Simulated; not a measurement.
## HfO$_{2}$: band-structure calculation

- system: HfO$_{2}$ (3 atoms in the cell)
- method: DFT with r2SCAN, PAW plane waves, no spin polarisation

The structure derives from an entry of the Crystallography Open Database. Figures and captions count atoms from 1; the log counts them from 0 in places.

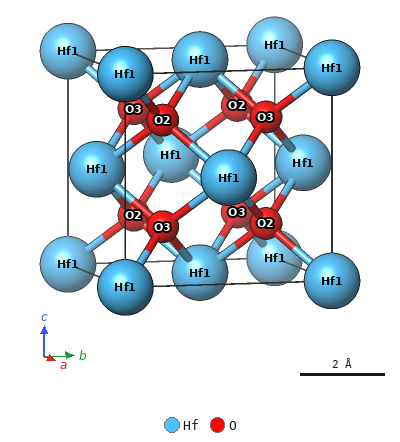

*The structure as given in the input (ball-and-stick view of the cell 4 times as large as that of the calculation, set on its symmetry axes, seen slightly off an axis; atoms are numbered from 1 in the order of the input).*

## Input file
```yaml
crystal:
  lattice:
    - [0.0, 2.555779, 2.555779]
    - [2.555779, 0.0, 2.555779]
    - [2.555779, 2.555779, 0.0]
  atoms:
    - { symbol: Hf, position: [0.0, 0.0, 0.0] }
    - { symbol: O, position: [0.25, 0.25, 0.25] }
    - { symbol: O, position: [0.75, 0.75, 0.75] }
  symmetry: { tolerance: 0.0003 }
kpoints:
  mp_grid: { grid: [9, 9, 9], shift: [0, 0, 0] }
  band_path:
    path:
      - [0.0, 0.0, 0.0]
      - [0.5, 0.0, 0.5]
      - [0.625, 0.25, 0.625]
      - [0.375, 0.375, 0.75]
      - [0.0, 0.0, 0.0]
      - [0.5, 0.5, 0.5]
      - [0.5, 0.25, 0.75]
      - [0.5, 0.0, 0.5]
    npoints: 20
magnetization:
  spin_polarized: false
scf:
  occupations: { method: fermi_dirac }
  lower_state_search: "off"
  max_iter: 200
hamiltonian:
  pseudopotentials: { kind: paw }
  xc: r2scan
basis:
  ecutwfc: 500
  fft_grid_basis: typed
output:
  forces: true
  stress: true
  eigenvalues: true
  bader: true
  populations: true
  elf: true
  write_potential: true
  volumetric_format: npy
  dos:
    e_range: [-12, 8]
    de: 0.05
    projected: { site_lists: { Hf: [Hf], O: [O] } }
checkpoint:
  read: saved_state
```

Hardware: 1 thread of an Arm (aarch64) CPU, shared host.

Run as:
```bash
dft run input.yaml --threads 1 --pin off --max-ram 2560MiB --backend cpu --events-out ev --progress --plain --runs-dir out
```

## What the program printed
```
Engine: dft, aarch64-unknown-linux-gnu
Pseudopotentials: kind: paw
Pseudopotential: Hf, paw, valence charge 26, recommended cutoff 500 eV (meta_gga), Hf.paw
Pseudopotential: O, paw, valence charge 6, recommended cutoff 500 eV (meta_gga), O.paw
Functional definition: r2SCAN
  parameter k0 = 0.174
  parameter k1 = 0.065
  parameter a1 = 4.9479
  exchange = r2scan_x(k0 = k0, k1 = k1, a1 = a1)
  correlation = r2scan_c
Crystal: 3 atoms, lattice volume = 33.389 Å³
Basis set: ecut = 500 eV, 869 PW (Γ), exchange–correlation on 108×108×108 points (64 copies of the dense FFT grid, shifted against one another)
Bands: 23, of which v1, the nominal top of the filled ones, is band 19 counted from 1 (18 counted from 0)
Symmetry: 48 space group operations
Space group: Fm-3m (ITA 225), of the structure as read, at distance tolerance 9.7e-4 Å
k-points: 35 of 729
Non-local potential: Hf, projectors of the file, l = 0: 3, l = 1: 2, l = 2: 2, l = 3: 3
Non-local potential: O, projectors of the file, l = 0: 2, l = 1: 2, l = 2: 1
PAW form: soft (Blöchl's): semilocal exchange-correlation on the pseudo side does not see the compensation charge
PAW frozen core: Hf, regenerated for the run's functional (the file was generated under x = pbe(κ = 0.804, μ = 0.2195149727645171), c = pbe(β = 0.06672455060314922))
PAW frozen core: O, regenerated for the run's functional (the file was generated under x = pbe(κ = 0.804, μ = 0.2195149727645171), c = pbe(β = 0.06672455060314922))
PAW one-centre angular grid: Hf, 974 points (default); XC on 160 Gauss nodes
PAW one-centre angular grid: O, 302 points (default); XC on 160 Gauss nodes
Initial density: read from a saved state, or passed on in memory by an earlier SCF of this step, an earlier step, the calling program or the single point that the run made first
Initial wavefunctions: pseudopotential atomic-orbital guess
Functional: x = r2scan, c = r2scan; τ floored in thin density (d = 2e-4 eV/Å³)
iter 1 solved again at ethr=3.77e-7 eV; its pass at ethr=3.10e-3 eV (dr2=1.43e-4 eV) is discarded
SCF iter   1: F=-16876.164302 eV  HF=-16876.164148 eV  |F-HF|=1.54e-4  |Δ(HF+E_count)|=         —  Δρ=9.04e-4  dr2=1.03e-4  dr2_τ=4.81e-4  ethr=3.77e-7  ⟨swp⟩=3.0  Hψ=5157  notcnv=0
preconditioner: auto → none  [insulator: Δε(μ)=4.326 eV  Ē_g=18.989 eV  σ=0.100 eV  W_gap=1.00  n_scr=14 (ndim 8)  ℏωp=38.6 eV  f_vac=0.082  D(μ)=0.00/eV (n_scr^D=0)  ε∞_Penn≈5.1]
SCF iter   2: F=-16876.164343 eV  HF=-16876.164271 eV  |F-HF|=7.20e-5  |Δ(HF+E_count)|=   1.22e-4  Δρ=4.49e-4  dr2=1.99e-5  dr2_τ=2.91e-5  ethr=2.71e-7  ⟨swp⟩=2.0  Hψ=1610  notcnv=0
SCF iter   3: F=-16876.164341 eV  HF=-16876.164346 eV  |F-HF|=4.65e-6  |Δ(HF+E_count)|=   7.50e-5  Δρ=7.11e-5  dr2=7.61e-7  dr2_τ=8.29e-7  ethr=5.24e-8  ⟨swp⟩=2.0  Hψ=1277  notcnv=0
SCF iter   4: F=-16876.164344 eV  HF=-16876.164345 eV  |F-HF|=3.98e-7  |Δ(HF+E_count)|=   7.79e-7  Δρ=3.68e-5  dr2=2.31e-7  dr2_τ=7.06e-8  ethr=2.63e-10  ⟨swp⟩=10.2  Hψ=7294  notcnv=0
SCF iter   5: F=-16876.164345 eV  HF=-16876.164345 eV  |F-HF|=8.86e-8  |Δ(HF+E_count)|=   3.17e-8  Δρ=2.10e-5  dr2=1.17e-7  dr2_τ=2.33e-8  ethr=2.63e-10  ⟨swp⟩=9.0  Hψ=6356  notcnv=0
SCF iter   6: F=-16876.164345 eV  HF=-16876.164345 eV  |F-HF|=4.43e-9  |Δ(HF+E_count)|=   2.65e-8  Δρ=4.81e-6  dr2=1.53e-9  dr2_τ=2.62e-9  ethr=2.63e-10  ⟨swp⟩=7.6  Hψ=4527  notcnv=0
SCF 1 converged in 6 iterations: F = -16876.164345 eV  dr2 = 1.53e-9
  greatest PAW one-centre occupation: 0.999 electrons in one spin orbital (limit 2), on the Hf atom at site 0 (counted from 0), in its partial waves of l = 3
NSCF: frozen V_eff on 141 k-points
SCF converged after 6 iterations
Free energy (F): -16876.164345 eV
Harris-Foulkes:  -16876.164345 eV  (|F-HF|=4.43e-9)
Internal energy: -16876.164345 eV  (E = F + TS)
E sigma→0 (E₀):  -16876.164345 eV
Fermi energy:    17.322228 eV
--- Per-component energies (eV) ---
  E_band       = 4.843898
  E_kinetic    = 771.940799
  E_local      = -5807.934707  (includes V_loc(G=0)·N_el)
  E_nonlocal   = -1153.030154
  E_hartree    = 2659.154415
  E_xc         = -430.303171
  E_vxc        = -504.247197  (∫ρ·V_xc dr)
  E_paw        = -7270.344790  (= ΣΔE_a)
  E_vpaw       = 1352.257154  (= ΣTr[D̂ρ^β])
  E_aug_tail   = 0.002041  (compensation charges beyond the density's cutoff)
  E_vtau       = 27.546961  (kinetic-family band-sum trace: ∫τ·v_τ [+ j·A + Jᵃ·Aᵃ] dr)
  E_ewald      = -5645.906418
  E_core_change = 0.257640  (= ΣΔE_core)
  E_smearing   = -0.000000  (= −TS)
  E_closure    = 0.000000  (closes the sum)
  Σ components = -16876.164345   (vs F -16876.164345, Δ=0.00e0)
--- Forces (eV/Å), atoms counted from 1 ---
  atom   1  Hf    -0.00000000     0.00000000     0.00000000
  atom   2  O      0.00000000     0.00000000    -0.00000000
  atom   3  O      0.00000000    -0.00000000     0.00000000
  max |Σ_I F_I| component: 3.47e-18 eV/Å
--- Stress (GPa, compression-positive) ---
       -7.949379      -0.000000       0.000000
       -0.000000      -7.949379       0.000000
        0.000000      -0.000000      -7.949379
  P = ⅓ Tr σ = -7.9494 GPa (-79.494 kbar)
--- Band table (eV; the first three rows and the last of 35) ---
  k-point 0: bands = ["-47.5682", "-15.3974", "-15.3974", "-15.3974", "-4.4156", "-1.6931", "4.0506", "4.0506", "4.0506", "4.1139", "4.1139", "4.1139", "4.2881", "9.8758", "9.8758", "9.8758", "14.5705", "14.5705", "14.5705", "19.5444", "19.5444", "21.4239", "25.9181"]
  k-point 1: bands = ["-47.5667", "-15.4481", "-15.4027", "-15.4027", "-4.2602", "-1.8009", "4.0531", "4.0531", "4.0538", "4.1098", "4.1098", "4.1140", "4.2559", "9.9967", "9.9967", "10.2055", "14.2059", "14.3542", "14.3542", "19.7571", "19.7571", "21.9160", "25.3582"]
  k-point 2: bands = ["-47.5629", "-15.5726", "-15.4162", "-15.4162", "-3.8710", "-2.0451", "4.0584", "4.0584", "4.0634", "4.1007", "4.1007", "4.1143", "4.1916", "10.3090", "10.3090", "11.0126", "13.4230", "13.9050", "13.9050", "20.1325", "20.1325", "22.5995", "24.7453"]
  k-point 34: bands = ["-47.5515", "-15.7036", "-15.6401", "-15.5041", "-2.6095", "-2.6024", "4.0703", "4.0747", "4.0792", "4.0841", "4.0884", "4.1003", "4.1070", "9.9013", "10.3179", "12.3400", "12.7651", "13.8604", "14.8449", "20.3047", "20.7546", "22.6052", "22.7851"]
--- Löwdin populations: 3 sites ---
  site symbol       q [e]
     0     Hf     24.4268
     1      O      6.7361
     2      O      6.7361
  spilling = 0.002659 (of n_electrons = 38.000000)
--- Bader charges: 3 sites ---
  site symbol  charge [e]  shift [e]
     0     Hf      2.7759     0.0040
     1      O     -1.3880     0.0020
     2      O     -1.3880     0.0020
  estimated error of the sums over rays = 4.9e-4 e
```

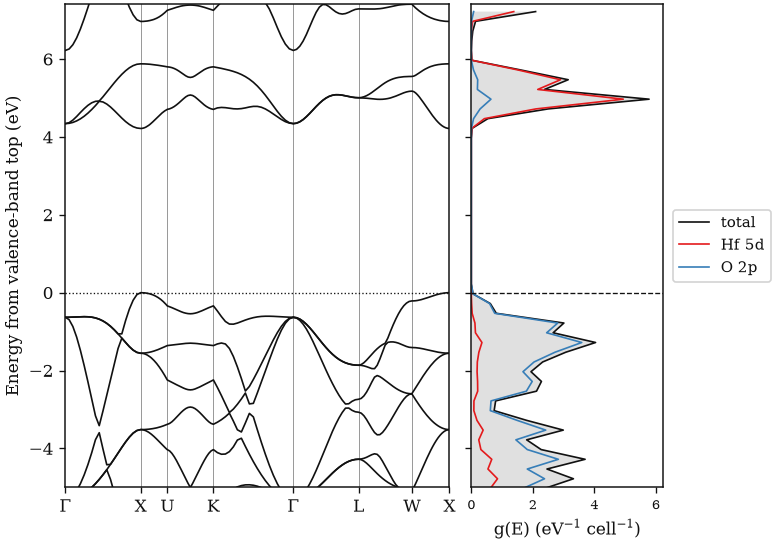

*Band structure along Γ–X–U–K–Γ–L–W–X and density of states (projected on Löwdin-orthogonalised atomic shells), with energies from the valence-band top.*

There is a gap of 4.22 eV on this path, direct, at X.

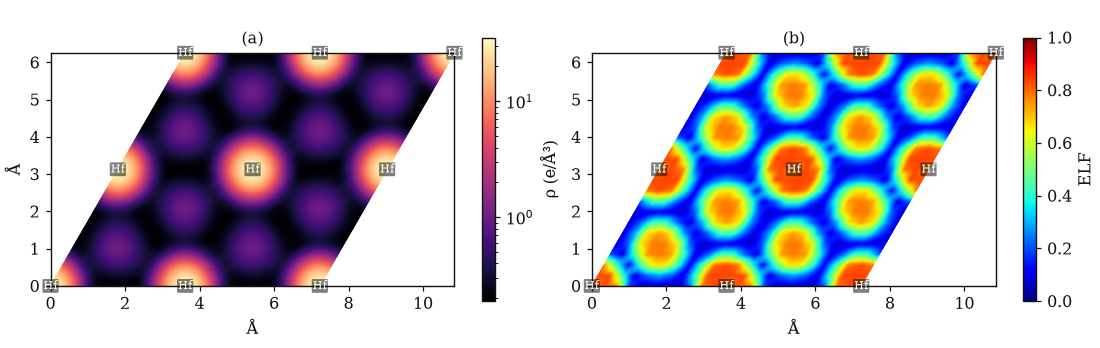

*(a) valence pseudo-density; (b) electron localisation function on the plane of lattice vectors 2 and 3 of the input at fractional height 0.000 along vector 1, 2 × 2 cells, interpolated from points about 0.3 Å apart.*

The plane passes within 0.2 Å of Hf sites. The density in this plane falls to 0.2 e/Å³ at its lowest. The fields are smooth PAW fields, not the true ones close to the nuclei.

## Key numbers

| quantity | value |
| --- | --- |
| outcome | converged |
| space group (tolerance 0.01 Å) | Fm-3m (225) |
| electrons treated | 38 |
| free energy | −16876.1643 eV |
| Fermi energy | 17.322 eV |
| gap on the k-point mesh | 4.33 eV |
| pressure | −7.95 GPa |
| largest force (length of the vector) | under 0.001 eV/Å |
| wall time | 22 s |
| peak memory | 0.4 GiB |

## Notes

Spin–orbit coupling is left out, which matters for Hf. The cell is under a tension of 7.9 GPa at this level, so it is not at its volume of zero pressure.
